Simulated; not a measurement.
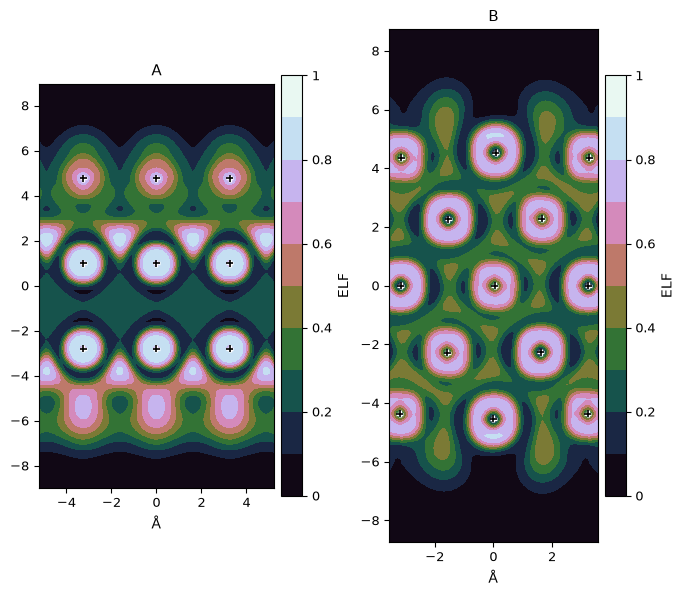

The electron localisation function of 2 systems, each on a plane through atoms (crosses mark nuclei in the plane).

Computed with DFT PBE, spin-orbit coupling, plane waves, PAW.

System 1: Hf$_{2}$Au (slab), the (010) plane of the calculation cell, a cut from vacuum to vacuum. 

```xyz
6
Lattice="3.2519 0.0000 0.0000 0.0000 3.2519 0.0000 0.0000 0.0000 24.8159" Properties=species:S:1:pos:R:3 pbc="T T T"
Hf    1.6260    1.6260    7.5994
Hf    0.0000    0.0000    9.5653
Au    1.6260    1.6260   11.4617
Hf    0.0000    0.0000   13.3738
Hf    1.6260    1.6260   15.4496
Au    0.0000    0.0000   17.1483
```

System 2: NbRe (slab), the (110) plane of the calculation cell, a cut from vacuum to vacuum. 

```cif
data_structure
_symmetry_space_group_name_H-M 'P 1'
_symmetry_Int_Tables_number 1
_cell_length_a 2.7736
_cell_length_b 5.2954
_cell_length_c 24.0311
_cell_angle_alpha 90.000
_cell_angle_beta 90.000
_cell_angle_gamma 100.270
_cell_volume 347.29
loop_
_atom_site_label
_atom_site_type_symbol
_atom_site_fract_x
_atom_site_fract_y
_atom_site_fract_z
_atom_site_occupancy
Nb1 Nb 0.26214 0.75577 0.31138 1
Re1 Re 0.75595 0.25020 0.31862 1
Nb2 Nb 0.51805 0.50472 0.40575 1
Re2 Re 0.00932 0.99936 0.40514 1
Nb3 Nb 0.76535 0.24844 0.50000 1
Re3 Re 0.26535 0.74844 0.50000 1
Nb4 Nb 0.01265 0.99217 0.59425 1
Re4 Re 0.52138 0.49752 0.59486 1
Nb5 Nb 0.26856 0.74112 0.68862 1
Re5 Re 0.77475 0.24668 0.68138 1
```

> Match each panel to its system.

Panel A is system 1, Hf$_{2}$Au: the plane holds Hf and Au. Au–Au (3.25 Å): the ELF is about 0.20 at the midpoint; no shared electron pair shows on this line. Panel B is system 2, NbRe: the plane holds Nb and Re. Re–Re (2.63 Å): the ELF is about 0.45 at the midpoint.

Two timed runs behind this (PBE single point with spin-orbit coupling; inputs of 6 to 10 atoms) took 17 min of wall time each, on 2 to 4 threads of Arm Neoverse V1 or Arm Neoverse V2. Launch command of the longer: `dft run input.yaml --threads 2 --pin off --max-ram 5632MiB --backend cpu --events-out ev --progress --plain --runs-dir out`. The hosts were shared, so the times are rough. The program was a development build.
